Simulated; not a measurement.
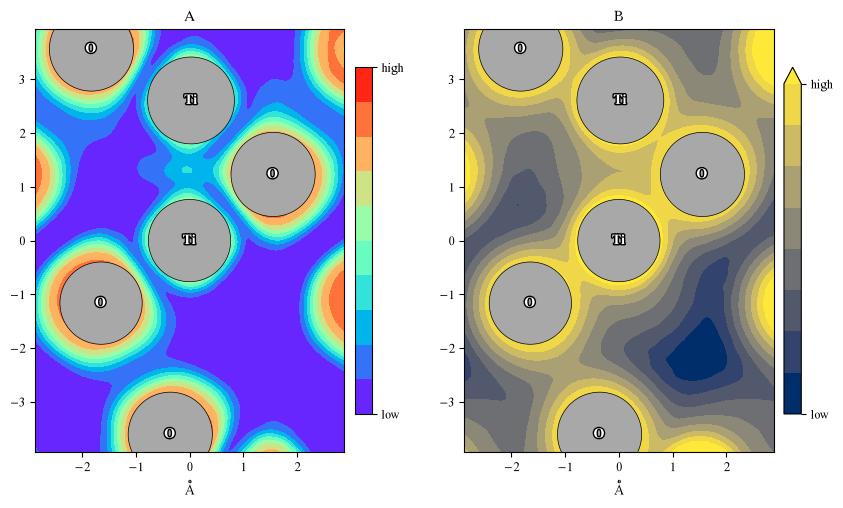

Ti2O3: 2 fields on the (010) plane of the conventional cell, with unlabelled colour scales. Grey discs cover the atomic cores.

Space group P2₁/m; a structure from a database of computed crystals, not necessarily the ambient phase; computed without spin polarisation.

Method: DFT PBEsol, scalar-relativistic, plane waves, PAW.

```xyz
10
Lattice="5.0606 0.0000 -0.0075 0.0000 2.9532 0.0000 -1.4557 0.0000 7.1690" Properties=species:S:1:pos:R:3 pbc="T T T"
Ti   -0.1598    0.7383    4.7175
Ti    1.3273    0.7383    0.1555
Ti    2.2777    2.2149    7.0060
Ti    3.7648    2.2149    2.4440
O    -0.9319    2.2149    6.0543
O     0.3520    2.2149    3.6128
O     1.3966    0.7383    5.9456
O     2.2083    2.2149    1.2160
O     3.2530    0.7383    3.5487
O     4.5369    0.7383    1.1073
```

> Which field does each panel show? The fields are: electron localisation function and valence pseudo-density.

Panel A: electron localisation function. Panel B: valence pseudo-density. From the grid: Ti–Ti (2.61 Å): ρ is about 0.32 e/Å³ halfway; the ELF is about 0.30 at the midpoint. Ti–O (1.98 Å): ρ at the midpoint is about 0.64 e/Å³; the ELF peaks at about 0.85 in the valence shell of O, 0.6 Å from its nucleus, and is about 0.15 at the midpoint (no localised pair shows between them).

Cost: a run of the PBEsol cell relaxation behind this (10 atoms in its input) took 6.5 min (wall time) on 2 threads of AMD EPYC 7R43 (Zen 3), with a peak memory of 1 GiB. Command: `dft run input.yaml --threads 2 --pin off --max-ram 5120MiB --backend cpu --events-out ev --progress --plain --runs-dir out`. The host was shared, and the program was a development build.
